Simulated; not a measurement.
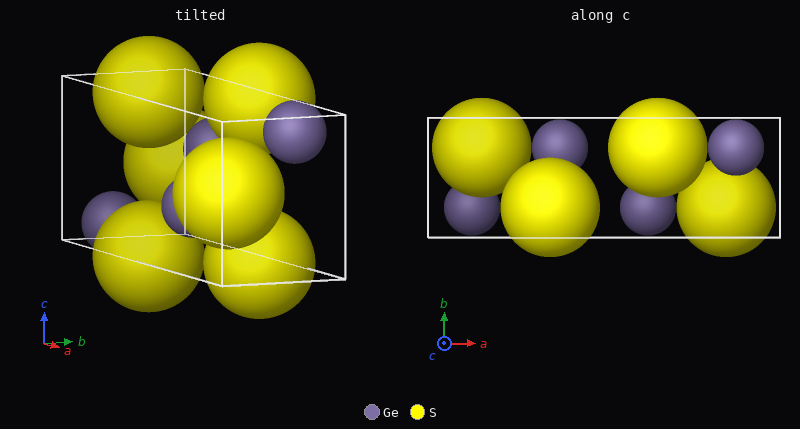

The crystal in a space-filling representation, seen slightly off an axis and along the c axis. One conventional unit cell is outlined, and atoms on its boundary appear in each equivalent place.

GeS, space group Pnma (No. 62), a = 10.608 Å, b = 3.608 Å, c = 4.422 Å, α = 90.00°, β = 90.00°, γ = 90.00°. The initial geometry was a structure as deposited in the Crystallography Open Database. Earlier steps of the study may have refined or changed the cell and positions. It was run through an electronic-structure code as a DFT input.

This one geometry was computed with an electronic-structure code (DFT, plane waves, PAW) at six levels of theory: PBE, r2SCAN, HSE06, r2SCANh, dielectric-dependent PBE0 (fraction 1/eps_inf of PBE) and LDA.

> Which level gives the highest pressure at this volume, and what does that say about its equilibrium volume?

Highest: PBE (2.4 GPa), which points to the largest equilibrium volume. Lowest, with the smallest volume: LDA (-2.6 GPa). Levels within 0.5 GPa of each other can't be told apart.

> How does the band gap change with the level of theory?

LDA: a gap of 1.01 eV, direct; PBE: a gap of 1.10 eV, direct; r2SCAN: a gap of 1.30 eV, direct; dielectric-dependent PBE0 (fraction 1/eps_inf of PBE): a gap of 1.52 eV, direct; HSE06: a gap of 1.69 eV, direct; r2SCANh: a gap of 1.77 eV, direct.

> Collect the results in a table.

| level | cutoff (eV) | k-mesh of the run's cell | gap (eV) | pressure (GPa) |
| --- | --- | --- | --- | --- |
| PBE | 420 | 4×8×6 | 1.10 | 2.4 |
| r2SCAN | 500 | 4×8×6 | 1.30 | 0.8 |
| HSE06 | 420 | 2×4×4 | 1.69 | 0.5 |
| r2SCANh | 500 | 2×4×4 | 1.77 | 0.4 |
| dielectric-dependent PBE0 (fraction 1/eps_inf of PBE) | 420 | 2×4×4 | 1.52 | 1.7 |
| LDA | 420 | 4×8×6 | 1.01 | -2.6 |

Gaps are taken on the k-mesh, the band path or extra points of each run.

Cost: 6 timed runs behind this (inputs of 8 atoms) took 9.5 s to 3.6 min of wall time each (median 68 s), on 4 threads of Arm Neoverse V2. Among them: LDA single point, 9.5 s; PBE band structure, 14 s; r2SCAN single point, 19 s; HSE06 single point, 2 min; r2SCANh single point, 2.5 min. Launch command: `dft run input.yaml --threads 4 --pin off --max-ram 7372MiB --backend cpu --events-out ev --progress --plain --runs-dir out`. The times give a sense of scale, and aren't a controlled comparison. The hosts were shared with other jobs. The program was a development build.
